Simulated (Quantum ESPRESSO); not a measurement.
# Single-point calculation of GaP

The run: single-point calculation of GaP (P6₃mc, 4 atoms in the cell). Method and program: Kohn-Sham DFT of a periodic cell, r2SCAN, SG15 PBE 1.2, no spin polarisation (Quantum ESPRESSO 7.5).

The structure derives from a Materials Project entry. The volume is scaled by 1.04.

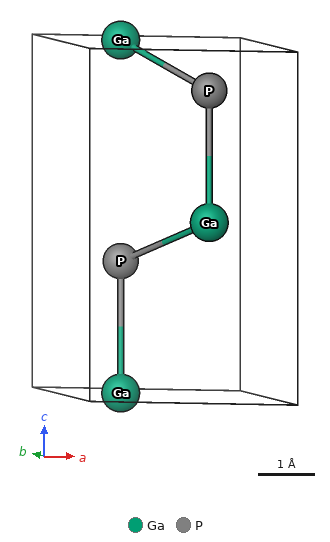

Figure 1. The structure as given in the input (ball-and-stick view of the cell of the calculation, seen at an oblique angle). An atom can appear more than once, as a periodic image.

**Key numbers**

- outcome: converged
- space group (tolerance 0.01 Å): P6₃mc (186)
- electrons treated: 36
- free energy: −3901.1201 eV
- Fermi energy: 7.799 eV
- gap on the k-point mesh: 1.43 eV
- pressure: −4.23 GPa
- hardware: 4 threads of Arm Neoverse V1, 24 GiB of memory available, shared host
- wall time: 96 s (CPU time 6.4 min)
- peak memory: 0.44 GiB

**Remarks**

Further notes kept with the run: potentials made for another functional. Notes on the run: negative rho. Points of doubt noted for this run: coarse mesh; potentials made for another functional.

**The input**
```
&CONTROL
  calculation = 'scf'
  prefix = 'pwscf'
  outdir = './tmp'
  pseudo_dir = './pseudo'
  tstress = .true.
  disk_io = 'nowf'
/
&SYSTEM
  ibrav = 0
  nat = 4
  ntyp = 2
  ecutwfc = 88
  nbnd = 26
  input_dft = 'r2scan'
  occupations = 'smearing'
  smearing = 'fd'
  degauss = 0.00367493
  nosym = .true.
  nr1 = 48
  nr2 = 48
  nr3 = 96
/
&ELECTRONS
  conv_thr = 1d-08
  electron_maxstep = 120
  mixing_beta = 0.5
/
ATOMIC_SPECIES
Ga    69.7230 Ga_ONCV_PBE-1.2.upf
P     30.9738 P_ONCV_PBE-1.2.upf
CELL_PARAMETERS angstrom
   3.8922736148    0.0000000000    0.0000000000
  -1.9461368074    3.3708078289    0.0000000000
   0.0000000000    0.0000000000    6.4162703492
ATOMIC_POSITIONS crystal
Ga     0.3333333333    0.6666666667    0.0000544900
Ga     0.6666666667    0.3333333333    0.5000544900
P      0.3333333333    0.6666666667    0.3739455100
P      0.6666666667    0.3333333333    0.8739455100
K_POINTS automatic
4 4 2 0 0 0
```

Run as:
```bash
OMP_NUM_THREADS=1 mpirun -n 4 pw.x -nk 2 -in pw.in > pw.out
```

**Log**
```
This program is part of the open-source Quantum ESPRESSO suite
     for quantum simulation of materials; please cite
         "P. Giannozzi et al., J. Phys.:Condens. Matter 21 395502 (2009);
         "P. Giannozzi et al., J. Phys.:Condens. Matter 29 465901 (2017);
         "P. Giannozzi et al., J. Chem. Phys. 152 154105 (2020);
          URL
     in publications or presentations arising from this work. More details at

     IMPORTANT: XC functional enforced from input :
     Exchange-correlation= R2SCAN
                           (   0   0   0   0   0 497 498)
     Any further DFT definition will be discarded
     Please, verify this is what you really want

     K-points division:     npool     =       2
     Subspace diagonalization in iterative solution of the eigenvalue problem:
     a serial algorithm will be used

     --------------------
     sticks:   dense  smooth     PW     G-vecs:    dense   smooth      PW
     Min         651     651    192                31628    31628    5173
     Max         652     652    193                31631    31631    5174
     Sum        1303    1303    385                63259    63259   10347

     Using Slab Decomposition

     bravais-lattice index     =            0
     lattice parameter (alat)  =       7.3553  a.u.
     unit-cell volume          =     568.0893 (a.u.)^3
     number of atoms/cell      =            4
     number of atomic types    =            2
     number of electrons       =        36.00
     number of Kohn-Sham states=           26
     kinetic-energy cutoff     =      88.0000  Ry
     charge density cutoff     =     352.0000  Ry
     scf convergence threshold =      1.0E-08
     mixing beta               =       0.5000
     number of iterations used =            8  plain     mixing
     Exchange-correlation= R2SCAN
                           (   0   0   0   0   0 497 498)

     celldm(1)=   7.355331  celldm(2)=   0.000000  celldm(3)=   0.000000
     celldm(4)=   0.000000  celldm(5)=   0.000000  celldm(6)=   0.000000

     crystal axes: (cart. coord. in units of alat)
               a(1) = (   1.000000   0.000000   0.000000 )
               a(2) = (  -0.500000   0.866025   0.000000 )
               a(3) = (   0.000000   0.000000   1.648463 )

     reciprocal axes: (cart. coord. in units 2 pi/alat)
               b(1) = (  1.000000  0.577350 -0.000000 )
               b(2) = (  0.000000  1.154701  0.000000 )
               b(3) = (  0.000000 -0.000000  0.606626 )

     PseudoPot. # 1 for Ga read from file:
     Ga_ONCV_PBE-1.2.upf
     Pseudo is Norm-conserving, Zval = 13.0
     Generated using ONCVPSP code by D. R. Hamann
     Using radial grid of  602 points,  6 beta functions with:
                l(1) =   0
                l(2) =   0
                l(3) =   1
                l(4) =   1
                l(5) =   2
                l(6) =   2

     PseudoPot. # 2 for P  read from file:
     P_ONCV_PBE-1.2.upf
     Pseudo is Norm-conserving, Zval =  5.0
     Generated using ONCVPSP code by D. R. Hamann
     Using radial grid of  602 points,  4 beta functions with:
                l(1) =   0
                l(2) =   0
                l(3) =   1
                l(4) =   1

     atomic species   valence    mass     pseudopotential
     Ga               13.00    69.72300     Ga( 1.00)
     P                 5.00    30.97380     P ( 1.00)

     No symmetry found

   Cartesian axes

     site n.     atom                  positions (alat units)
         1        Ga     tau(   1) = (  -0.0000000   0.5773503   0.0000898  )
         2        Ga     tau(   2) = (   0.5000000   0.2886751   0.8243215  )
         3        P      tau(   3) = (  -0.0000000   0.5773503   0.6164355  )
         4        P      tau(   4) = (   0.5000000   0.2886751   1.4406671  )

     number of k points=    20  Fermi-Dirac smearing, width (Ry)=  0.0037
                       cart. coord. in units 2pi/alat
        k(    1) = (   0.0000000   0.0000000   0.0000000), wk =   0.0625000
        k(    2) = (   0.0000000   0.0000000  -0.3033128), wk =   0.0625000
        k(    3) = (   0.0000000   0.2886751   0.0000000), wk =   0.1250000
        k(    4) = (   0.0000000   0.2886751  -0.3033128), wk =   0.1250000
        k(    5) = (   0.0000000  -0.5773503   0.0000000), wk =   0.0625000
        k(    6) = (   0.0000000  -0.5773503  -0.3033128), wk =   0.0625000
        k(    7) = (   0.2500000   0.1443376   0.0000000), wk =   0.1250000
        k(    8) = (   0.2500000   0.1443376  -0.3033128), wk =   0.1250000
        k(    9) = (   0.2500000   0.4330127   0.0000000), wk =   0.1250000
        k(   10) = (   0.2500000   0.4330127  -0.3033128), wk =   0.1250000
        k(   11) = (   0.2500000  -0.4330127   0.0000000), wk =   0.1250000
        k(   12) = (   0.2500000  -0.4330127  -0.3033128), wk =   0.1250000
        k(   13) = (   0.2500000  -0.1443376   0.0000000), wk =   0.1250000
        k(   14) = (   0.2500000  -0.1443376  -0.3033128), wk =   0.1250000
        k(   15) = (  -0.5000000  -0.2886751   0.0000000), wk =   0.0625000
        k(   16) = (  -0.5000000  -0.2886751  -0.3033128), wk =   0.0625000
        k(   17) = (  -0.5000000   0.0000000   0.0000000), wk =   0.1250000
        k(   18) = (  -0.5000000   0.0000000  -0.3033128), wk =   0.1250000
        k(   19) = (  -0.5000000  -0.8660254   0.0000000), wk =   0.0625000
        k(   20) = (  -0.5000000  -0.8660254  -0.3033128), wk =   0.0625000

     Dense  grid:    63259 G-vectors     FFT dimensions: (  48,  48,  96)

     WARNING: libxc functional with ID  497 depends
      on external parameters: check the user_guide of
      QE if you need to modify them or to check their
      default values.

     WARNING: libxc functional with ID  498 depends
      on external parameters: check the user_guide of
      QE if you need to modify them or to check their
      default values.

     Initial potential from superposition of free atoms

     starting charge      35.8035, renormalised to      36.0000
     Starting wfcs are random

     Self-consistent Calculation

     iteration #  1     ecut=    88.00 Ry     beta= 0.50
     Davidson diagonalization with overlap
     ethr =  1.00E-02,  avg # of iterations = 13.3

     total energy              =    -286.39362325 Ry
     estimated scf accuracy    <     347.69835315 Ry

     iteration #  2     ecut=    88.00 Ry     beta= 0.50
     Davidson diagonalization with overlap
     ethr =  1.00E-02,  avg # of iterations =  1.0

     negative rho (up,down):  8.844E-07 0.000E+00

     total energy              =    -286.70508419 Ry
     estimated scf accuracy    <     115.73810124 Ry

     iteration #  3     ecut=    88.00 Ry     beta= 0.50
     Davidson diagonalization with overlap
     ethr =  1.00E-02,  avg # of iterations =  1.0

     total energy              =    -286.72511506 Ry
     estimated scf accuracy    <       3.12947873 Ry

     iteration #  4     ecut=    88.00 Ry     beta= 0.50
     Davidson diagonalization with overlap
     ethr =  8.69E-03,  avg # of iterations =  1.0

     total energy              =    -286.72686647 Ry
     estimated scf accuracy    <       0.01506739 Ry

     iteration #  5     ecut=    88.00 Ry     beta= 0.50
     Davidson diagonalization with overlap
     ethr =  4.19E-05,  avg # of iterations =  2.5

     total energy              =    -286.72701234 Ry
     estimated scf accuracy    <       0.00265611 Ry

     iteration #  6     ecut=    88.00 Ry     beta= 0.50
     Davidson diagonalization with overlap
     ethr =  7.38E-06,  avg # of iterations =  4.5

     total energy              =    -286.72703248 Ry
     estimated scf accuracy    <       0.00001555 Ry

     iteration #  7     ecut=    88.00 Ry     beta= 0.50
     Davidson diagonalization with overlap
     ethr =  4.32E-08,  avg # of iterations =  2.5

     total energy              =    -286.72703703 Ry
     estimated scf accuracy    <       0.00001301 Ry

     iteration #  8     ecut=    88.00 Ry     beta= 0.50
     Davidson diagonalization with overlap
     ethr =  3.61E-08,  avg # of iterations =  1.8

     total energy              =    -286.72703730 Ry
     estimated scf accuracy    <       0.00000188 Ry

     iteration #  9     ecut=    88.00 Ry     beta= 0.50
     Davidson diagonalization with overlap
     ethr =  5.22E-09,  avg # of iterations =  1.1

     total energy              =    -286.72703734 Ry
     estimated scf accuracy    <       0.00000015 Ry

     iteration # 10     ecut=    88.00 Ry     beta= 0.50
     Davidson diagonalization with overlap
     ethr =  4.12E-10,  avg # of iterations =  2.0

     total energy              =    -286.72703735 Ry
     estimated scf accuracy    <       0.00000010 Ry

     iteration # 11     ecut=    88.00 Ry     beta= 0.50
     Davidson diagonalization with overlap
     ethr =  2.68E-10,  avg # of iterations =  1.0

     total energy              =    -286.72703735 Ry
     estimated scf accuracy    <       0.00000001 Ry

     iteration # 12     ecut=    88.00 Ry     beta= 0.50
     Davidson diagonalization with overlap
     ethr =  3.26E-11,  avg # of iterations =  1.4

     End of self-consistent calculation

          k = 0.0000 0.0000 0.0000 (  7861 PWs)   bands (ev):

    -7.4892  -7.3759  -7.3692  -7.3692  -7.3523  -7.3523  -7.2755  -7.2755
    -7.2557  -7.2557  -5.8955  -3.8435   0.2183   5.8003   5.8003   6.8838
     7.0639   7.0639   8.4989   8.7416  10.9323  10.9323  11.3042  12.8676
    12.8676  15.5398

          k = 0.0000 0.0000-0.3033 (  7824 PWs)   bands (ev):

    -7.4389  -7.4388  -7.3617  -7.3617  -7.3617  -7.3617  -7.2647  -7.2647
    -7.2647  -7.2647  -5.1085  -5.1085   2.9410   2.9410   6.3494   6.3494
     6.3494   6.3494   9.2576   9.2576  11.7519  11.7519  11.7519  11.7519
    13.5110  13.5110

          k = 0.0000 0.2887 0.0000 (  7917 PWs)   bands (ev):

    -7.5057  -7.4369  -7.3600  -7.3545  -7.3312  -7.3311  -7.2839  -7.2704
    -7.2676  -7.2499  -5.1774  -3.3116   0.4063   3.1291   3.7869   4.9089
     6.0255   6.3796   9.2595  10.1494  11.6507  11.9054  11.9881  13.8023
    14.5379  14.9936

          k = 0.0000 0.2887-0.3033 (  7918 PWs)   bands (ev):

    -7.4724  -7.4724  -7.3453  -7.3453  -7.3426  -7.3426  -7.2748  -7.2748
    -7.2606  -7.2606  -4.4598  -4.4598   2.1114   2.1114   4.6250   4.6250
     5.5300   5.5300   9.6796   9.6796  11.7306  11.7306  13.4328  13.4328
    13.8880  13.8880

          k = 0.0000-0.5774 0.0000 (  7942 PWs)   bands (ev):

    -7.5213  -7.4905  -7.3472  -7.3459  -7.3126  -7.3095  -7.2937  -7.2761
    -7.2574  -7.2425  -3.8951  -2.9352   0.0655   1.2280   2.8774   4.2913
     4.6388   5.8320   8.8357  10.0451  11.1862  12.0175  13.1745  13.6813
    15.6272  17.2125

          k = 0.0000-0.5774-0.3033 (  7916 PWs)   bands (ev):

    -7.5035  -7.5035  -7.3361  -7.3361  -7.3276  -7.3276  -7.2773  -7.2773
    -7.2519  -7.2519  -3.4319  -3.4319   0.2182   0.2182   4.8567   4.8567
     4.9389   4.9389   8.8990   8.8990  10.4527  10.4527  14.3415  14.3415
    15.8492  15.8492

          k = 0.2500 0.1443 0.0000 (  7917 PWs)   bands (ev):

    -7.5057  -7.4369  -7.3600  -7.3545  -7.3312  -7.3311  -7.2839  -7.2704
    -7.2676  -7.2499  -5.1774  -3.3116   0.4063   3.1291   3.7869   4.9089
     6.0255   6.3796   9.2595  10.1494  11.6507  11.9054  11.9881  13.8023
    14.5377  14.9924

          k = 0.2500 0.1443-0.3033 (  7918 PWs)   bands (ev):

    -7.4724  -7.4724  -7.3453  -7.3453  -7.3426  -7.3426  -7.2748  -7.2748
    -7.2606  -7.2606  -4.4598  -4.4598   2.1114   2.1114   4.6250   4.6250
     5.5300   5.5300   9.6796   9.6796  11.7306  11.7306  13.4328  13.4328
    13.8880  13.8880

          k = 0.2500 0.4330 0.0000 (  7915 PWs)   bands (ev):

    -7.5130  -7.4861  -7.3530  -7.3376  -7.3183  -7.3177  -7.2793  -7.2778
    -7.2630  -7.2511  -4.0038  -2.8368   0.2375   1.6950   2.9875   3.1892
     4.7298   4.8709  10.1358  11.3040  11.7293  12.6155  13.5253  14.2331
    14.5849  14.6943

          k = 0.2500 0.4330-0.3033 (  7918 PWs)   bands (ev):

    -7.4967  -7.4967  -7.3353  -7.3353  -7.3295  -7.3295  -7.2756  -7.2756
    -7.2597  -7.2597  -3.4815  -3.4815   0.6120   0.6120   3.6928   3.6928
     5.0877   5.0877   9.8807   9.8807  12.3083  12.3083  13.1047  13.1047
    13.9769  13.9769

          k = 0.2500-0.4330 0.0000 (  7915 PWs)   bands (ev):

    -7.5130  -7.4861  -7.3530  -7.3376  -7.3183  -7.3177  -7.2793  -7.2778
    -7.2630  -7.2511  -4.0038  -2.8368   0.2375   1.6950   2.9875   3.1892
     4.7298   4.8709  10.1358  11.3040  11.7293  12.6155  13.5253  14.2331
    14.5849  14.6943

          k = 0.2500-0.4330-0.3033 (  7918 PWs)   bands (ev):

    -7.4967  -7.4967  -7.3353  -7.3353  -7.3295  -7.3295  -7.2756  -7.2756
    -7.2597  -7.2597  -3.4815  -3.4815   0.6120   0.6120   3.6928   3.6928
     5.0877   5.0877   9.8807   9.8807  12.3083  12.3083  13.1047  13.1047
    13.9769  13.9769

          k = 0.2500-0.1443 0.0000 (  7917 PWs)   bands (ev):

    -7.5057  -7.4369  -7.3600  -7.3545  -7.3312  -7.3311  -7.2839  -7.2704
    -7.2676  -7.2499  -5.1774  -3.3116   0.4063   3.1291   3.7869   4.9089
     6.0255   6.3796   9.2595  10.1494  11.6507  11.9054  11.9881  13.8023
    14.5379  14.9934

          k = 0.2500-0.1443-0.3033 (  7918 PWs)   bands (ev):

    -7.4724  -7.4724  -7.3453  -7.3453  -7.3426  -7.3426  -7.2748  -7.2748
    -7.2606  -7.2606  -4.4598  -4.4598   2.1114   2.1114   4.6250   4.6250
     5.5300   5.5300   9.6796   9.6796  11.7306  11.7306  13.4328  13.4328
    13.8880  13.8880

          k =-0.5000-0.2887 0.0000 (  7942 PWs)   bands (ev):

    -7.5213  -7.4905  -7.3472  -7.3459  -7.3126  -7.3095  -7.2937  -7.2761
    -7.2574  -7.2425  -3.8951  -2.9352   0.0655   1.2280   2.8774   4.2913
     4.6388   5.8320   8.8357  10.0451  11.1862  12.0175  13.1745  13.6813
    15.6272  17.2123

          k =-0.5000-0.2887-0.3033 (  7916 PWs)   bands (ev):

    -7.5035  -7.5035  -7.3361  -7.3361  -7.3276  -7.3276  -7.2773  -7.2773
    -7.2519  -7.2519  -3.4319  -3.4319   0.2182   0.2182   4.8567   4.8567
     4.9389   4.9389   8.8990   8.8990  10.4527  10.4527  14.3415  14.3415
    15.8492  15.8493

          k =-0.5000 0.0000 0.0000 (  7915 PWs)   bands (ev):

    -7.5130  -7.4861  -7.3530  -7.3376  -7.3183  -7.3177  -7.2793  -7.2778
    -7.2630  -7.2511  -4.0038  -2.8368   0.2375   1.6950   2.9875   3.1892
     4.7298   4.8709  10.1358  11.3040  11.7293  12.6155  13.5253  14.2331
    14.5849  14.6943

          k =-0.5000 0.0000-0.3033 (  7918 PWs)   bands (ev):

    -7.4967  -7.4967  -7.3353  -7.3353  -7.3295  -7.3295  -7.2756  -7.2756
    -7.2597  -7.2597  -3.4815  -3.4815   0.6120   0.6120   3.6928   3.6928
     5.0877   5.0877   9.8807   9.8807  12.3083  12.3083  13.1047  13.1047
    13.9769  13.9769

          k =-0.5000-0.8660 0.0000 (  7942 PWs)   bands (ev):

    -7.5213  -7.4905  -7.3472  -7.3459  -7.3126  -7.3095  -7.2937  -7.2761
    -7.2574  -7.2425  -3.8951  -2.9352   0.0655   1.2280   2.8774   4.2913
     4.6388   5.8320   8.8357  10.0451  11.1862  12.0175  13.1745  13.6813
    15.6272  17.2127

          k =-0.5000-0.8660-0.3033 (  7916 PWs)   bands (ev):

    -7.5035  -7.5035  -7.3361  -7.3361  -7.3276  -7.3276  -7.2773  -7.2773
    -7.2519  -7.2519  -3.4319  -3.4319   0.2182   0.2182   4.8567   4.8567
     4.9389   4.9389   8.8990   8.8990  10.4527  10.4527  14.3415  14.3416
    15.8492  15.8492

     the Fermi energy is     7.7988 ev

!    total energy              =    -286.72703735 Ry
     estimated scf accuracy    <          6.1E-10 Ry
     smearing contrib. (-TS)   =      -0.00000001 Ry
     internal energy E=F+TS    =    -286.72703735 Ry

     The total energy is F=E-TS. E is the sum of the following terms:
     one-electron contribution =    -159.08774126 Ry
     hartree contribution      =     103.05162480 Ry
     xc contribution           =     -40.41260357 Ry
     ewald contribution        =    -190.27831732 Ry

     convergence has been achieved in  12 iterations

     Computing stress (Cartesian axis) and pressure

          total   stress  (Ry/bohr**3)                   (kbar)     P=      -42.30
  -0.00027384   0.00000000  -0.00000000          -40.28        0.00       -0.00
   0.00000000  -0.00027384  -0.00000000            0.00      -40.28       -0.00
  -0.00000000  -0.00000000  -0.00031488           -0.00       -0.00      -46.32

=------------------------------------------------------------------------------=
   JOB DONE.
=------------------------------------------------------------------------------=
```

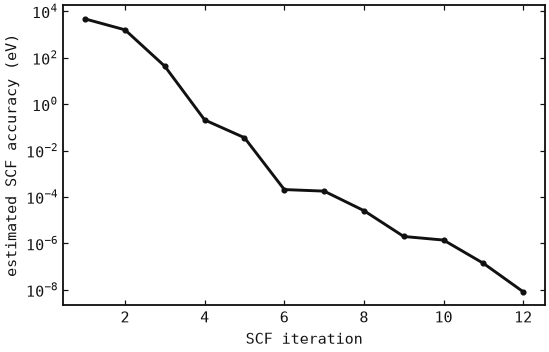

Figure 2. Convergence of the self-consistent field: estimated SCF accuracy against the iteration. The field takes 12 iterations in all.
